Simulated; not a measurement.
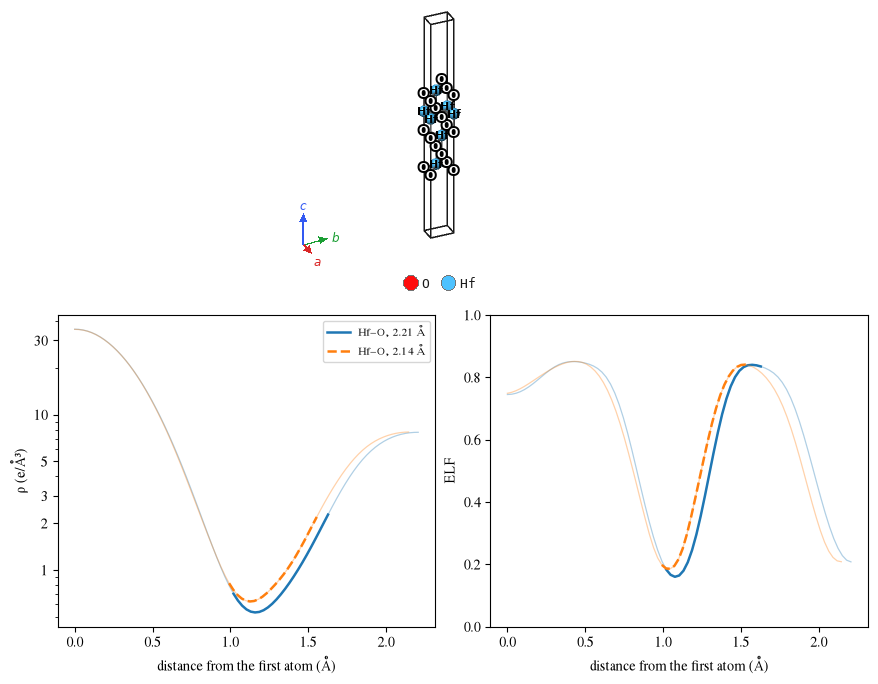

*HfO2 (slab). Valence electron density and electron localisation function along straight lines between neighbouring atoms. Thin, pale parts lie inside the atomic spheres. The structure is drawn too.*

Computed with an electronic-structure code, DFT PBE, scalar-relativistic, plane waves, PAW.

The density is the valence pseudo-density of a PAW calculation; it isn't the true density close to the nuclei.

Input file:

```
crystal:
  lattice:
    - [3.604555675, 0.0, 0.0]
    - [-1.8022778375, 3.1216367839, 0.0]
    - [0.0, 0.0, 25.3008758455]
  atoms:
    - { symbol: O, position: [0.0, 0.0, 0.2964324257] }
    - { symbol: Hf, position: [0.6666666667, 0.3333333333, 0.3255135078] }
    - { symbol: O, position: [0.3333333333, 0.6666666667, 0.3545945898] }
    - { symbol: O, position: [0.6666666667, 0.3333333333, 0.4127567539] }
    - { symbol: Hf, position: [0.3333333333, 0.6666666667, 0.4418378359] }
    - { symbol: O, position: [0.0, 0.0, 0.470918918] }
    - { symbol: O, position: [0.3333333333, 0.6666666667, 0.529081082] }
    - { symbol: Hf, position: [0.0, 0.0, 0.5581621641] }
    - { symbol: O, position: [0.6666666667, 0.3333333333, 0.5872432461] }
    - { symbol: O, position: [0.0, 0.0, 0.6454054102] }
    - { symbol: Hf, position: [0.6666666667, 0.3333333333, 0.6744864922] }
    - { symbol: O, position: [0.3333333333, 0.6666666667, 0.7035675743] }
basis:
  ecutwfc: 420
kpoints:
  mp_grid: { grid: [9, 9, 1] }
hamiltonian:
  xc: pbe
scf:
  occupations: { method: gaussian, width: 0.05 }
output:
  forces: true
  eigenvalues: true
  write_density: true
  write_potential: true
  elf: true
  volumetric_format: npy
relax:
  adjacent_minimum: "off"
  f_tol: 0.02
  max_steps: 60
efield:
  axis: 3
  dipole_correction: true
  ramp_width: 0.04
```

Command:

```sh
dft run input.yaml --threads 1 --pin off --max-ram 2560MiB --backend cpu --events-out ev --progress --plain --runs-dir out
```

The fields are those of the run's last geometry, not of the input's.

What can be read from the curves?

Hf–O (2.21 Å): ρ is about 0.56 e/Å³ halfway; the ELF peaks at about 0.85 in the valence shell of O, 0.6 Å from its nucleus, and drops to about 0.15 between the two atoms (no localised pair shows between them).
Hf–O (2.14 Å): ρ at the midpoint is about 0.66 e/Å³; the ELF peaks at about 0.85 in the valence shell of O, 0.6 Å from its nucleus, and drops to about 0.20 between the two atoms: no shared electron pair shows on this line.

Cost: the PBE relaxation behind this (12 atoms in its input) took 4.1 min of wall time on one thread of Arm Neoverse V1, with a peak memory of 0.61 GiB. The host was shared, and the program was a development build.
